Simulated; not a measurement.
Structure data:

```xyz
8
Lattice="6.4900 0.0000 0.0000 0.0000 6.4900 0.0000 0.0000 0.0000 6.4900" Properties=species:S:1:pos:R:3 pbc="T T T"
La    0.0000    0.0000    0.0000
Sb    3.2450    0.0000    0.0000
La    0.0000    3.2450    3.2450
Sb    3.2450    3.2450    3.2450
La    3.2450    0.0000    3.2450
Sb    0.0000    0.0000    3.2450
La    3.2450    3.2450    0.0000
Sb    0.0000    3.2450    0.0000
```

> Before looking at a picture, describe the arrangement of atoms.

The material is LaSb. It takes space group Fm-3m (No. 225) on a face-centred cubic lattice. Its structure type: rock salt (NaCl type). With Z = 4, the cell contains 4 La, 4 Sb. The La atoms are each bonded to six Sb in an octahedral arrangement at 3.24 Å. The neighbours of Sb are six La in an octahedral arrangement at 3.24 Å. The bonds build a three-dimensional framework.

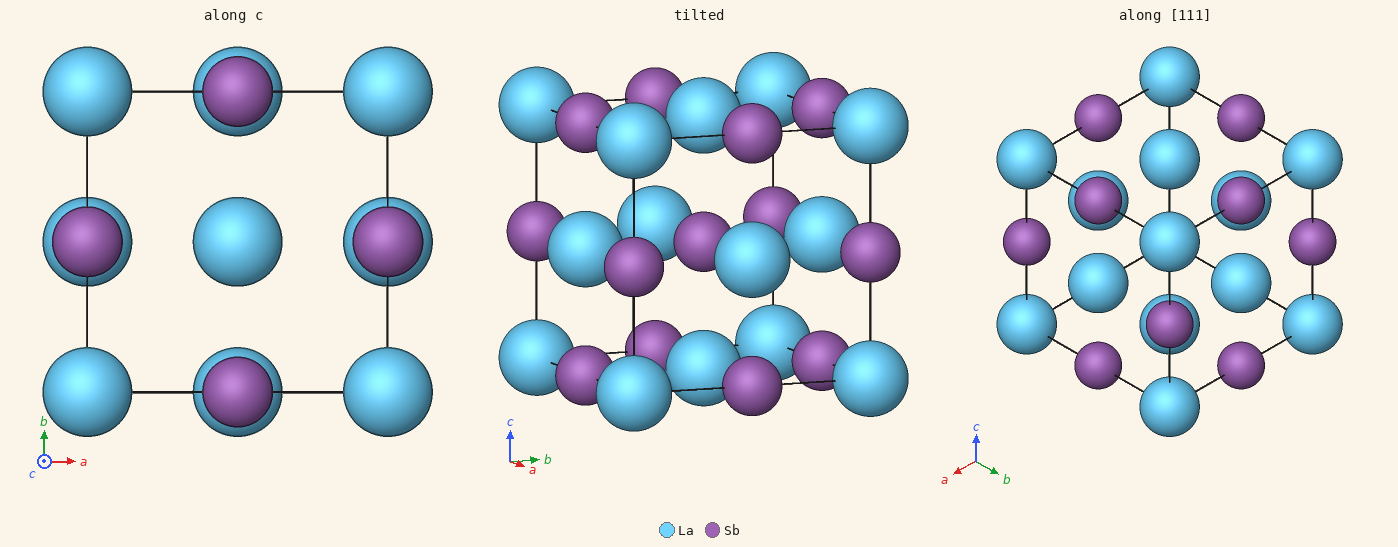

We look at a spheres-only model of the crystal along the c axis, slightly off an axis and along [111]. The outline marks the conventional unit cell.

The model was built from a structure as deposited in the Crystallography Open Database. Earlier steps of the study may have refined or changed the cell and positions. It was the input of a calculation with the program.

The run behind this (2 atoms in its input) needed 9 s (wall time) on one thread of Arm Neoverse V2, with a peak memory of 0.3 GiB. Command: `dft run input.yaml --threads 1 --pin off --max-ram 2048MiB --backend cpu --events-out ev --progress --plain --runs-dir out`. The host was shared with other jobs. The program was a development build.
